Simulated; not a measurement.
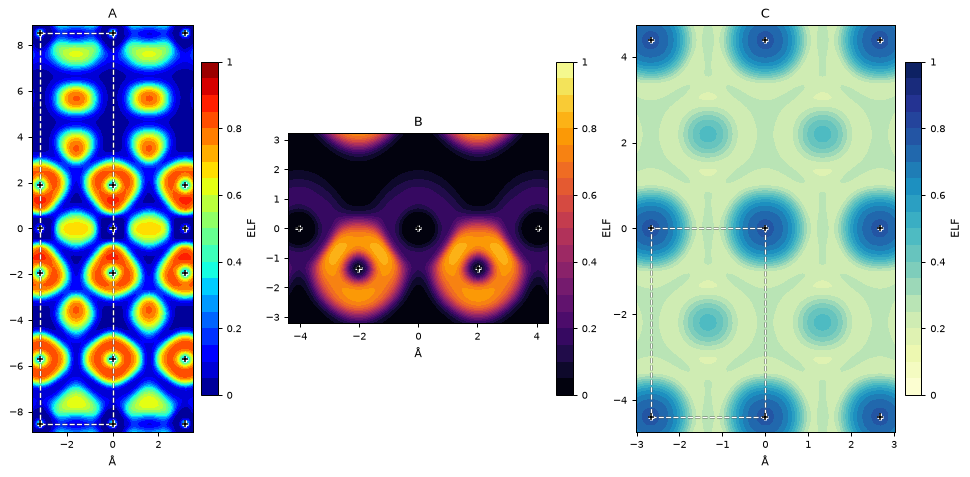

The electron localisation function of 3 systems, each on a plane through atoms (crosses mark nuclei in the plane).

Level of theory: DFT PBE, scalar-relativistic, plane waves, PAW.

System 1: ZnSe, the (010) plane of the conventional cell. Space group Imm2; not relaxed (largest force 0.4 eV/Å); PAW files of the earlier set (soft_1).

```
CELL_PARAMETERS angstrom
0.00000 -2.86583 -2.86583
0.00000 2.86583 -2.86583
5.73167 0.00000 0.00000
ATOMIC_POSITIONS crystal
Zn 0.50000 0.50000 0.49259
Zn 0.00000 0.00000 0.99259
Se 0.50000 0.00000 0.75614
Se 0.00000 0.50000 0.25614
```

System 2: Rh, the (100) plane of the conventional cell. Space group P6₃/mmc; a cell that goes back to a database of computed crystals (as listed there, or changed since), not necessarily the ambient phase; computed pressure about 12 GPa in this cell; computed without spin polarisation; PAW files of the earlier set (soft_1).

System 3: Al₂O₃, the (100) plane of the conventional cell. Space group R3m; a cell that goes back to a database of computed crystals (as listed there, or changed since), not necessarily the ambient phase; not relaxed (largest force 0.4 eV/Å); computed pressure about −13 GPa in this cell; PAW files of the earlier set (soft_1).

```yaml
crystal:
  lattice:
    - [3.17600, 0.00000, 0.00000]
    - [-1.58800, 2.75050, 0.00000]
    - [0.00000, 0.00000, 17.03860]
  atoms:
    - { symbol: Al, position: [0.66667, 0.33333, 0.14036] }
    - { symbol: Al, position: [0.33333, 0.66667, 0.47370] }
    - { symbol: Al, position: [0.00000, 0.00000, 0.80703] }
    - { symbol: Al, position: [0.00000, 0.00000, 0.30677] }
    - { symbol: Al, position: [0.66667, 0.33333, 0.64011] }
    - { symbol: Al, position: [0.33333, 0.66667, 0.97344] }
    - { symbol: O, position: [0.66667, 0.33333, 0.30517] }
    - { symbol: O, position: [0.33333, 0.66667, 0.63850] }
    - { symbol: O, position: [0.00000, 0.00000, 0.97183] }
    - { symbol: O, position: [0.33333, 0.66667, 0.08455] }
    - { symbol: O, position: [0.00000, 0.00000, 0.41788] }
    - { symbol: O, position: [0.66667, 0.33333, 0.75122] }
    - { symbol: O, position: [0.00000, 0.00000, 0.19348] }
    - { symbol: O, position: [0.66667, 0.33333, 0.52681] }
    - { symbol: O, position: [0.33333, 0.66667, 0.86014] }
```

Question: Match each panel to its system.

Answer: Panel A is system 3, Al₂O₃: the plane holds Al and O. Al–O (1.89 Å): the ELF peaks at about 0.85 in the valence shell of O, 0.7 Å from its nucleus, and is about 0.85 at the midpoint. Panel B is system 1, ZnSe: the plane holds Zn and Se. Zn–Se (2.44 Å): the ELF is about 0.60 at the midpoint. Panel C is system 2, Rh: the plane holds Rh. Rh–Rh (2.67 Å): the ELF is about 0.25 at the midpoint (no localised pair shows between them).

Time and hardware: 3 timed runs behind this (PBE single point; inputs of 2 to 5 atoms) took 2.7 to 15 s of wall time each, on one thread of AMD EPYC 9R45 (Zen 5) or Intel Xeon Platinum 8259CL (Skylake/Cascade Lake). Launch command: `dft run input.yaml --threads 1 --pin off --max-ram 2048MiB --backend cpu --events-out ev --progress --plain --runs-dir out`. The hosts were shared, and the program was a development build.
